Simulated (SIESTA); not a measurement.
System: pyrite-type RuS₂, space group Pa-3, 12 atoms in the cell. The cell is scaled uniformly. SIESTA; LDA, PseudoDojo 0.4 standard (LDA files), no spin polarisation, no spin-orbit coupling, 4×4×4 k mesh.

At 14.72 Å³/atom the lowest conduction levels at the points plotted lie 0.83 eV (Γ), 2.09 eV (X), 2.27 eV (R) and 2.49 eV (M) above the valence top at X.

Q: How does each level move from 13.83 Å³/atom to 15.60 Å³/atom?

A: Γ stays within 0.01 eV, X falls by 0.40 eV, R falls by 0.72 eV and M falls by 0.34 eV. Straight lines against ln V have slopes of 0.0 eV at Γ, −3.3 eV at X, −6.0 eV at R and −2.9 eV at M. The lowest is the one at Γ, over the whole range, so among these points the gap stays indirect.

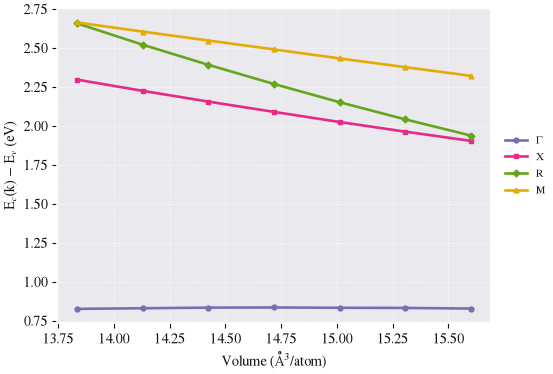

Lowest conduction level at each named k point, counted from the valence-band top at X.

| volume | Γ (eV) | X (eV) | R (eV) | M (eV) |
| --- | --- | --- | --- | --- |
| 13.83 Å³/atom | 0.82 | 2.30 | 2.66 | 2.66 |
| 14.13 Å³/atom | 0.83 | 2.22 | 2.52 | 2.60 |
| 14.42 Å³/atom | 0.83 | 2.15 | 2.39 | 2.55 |
| 14.72 Å³/atom | 0.83 | 2.09 | 2.27 | 2.49 |
| 15.01 Å³/atom | 0.83 | 2.02 | 2.15 | 2.43 |
| 15.31 Å³/atom | 0.83 | 1.96 | 2.04 | 2.38 |
| 15.60 Å³/atom | 0.83 | 1.90 | 1.94 | 2.32 |

The basis of atomic orbitals isn't converged, which shifts gaps and empty levels. LDA, GGA and most meta-GGA functionals understate gaps.

Timing: 7 timed runs behind this (LDA single point; inputs of 12 atoms) needed 3.4 to 3.9 min of wall time each (median 3.5 min), on one thread of Arm Neoverse V1. Launch command of the longest: `siesta < RuS2.fdf > RuS2.out 2>&1`. The hosts were shared, so the times are rough.
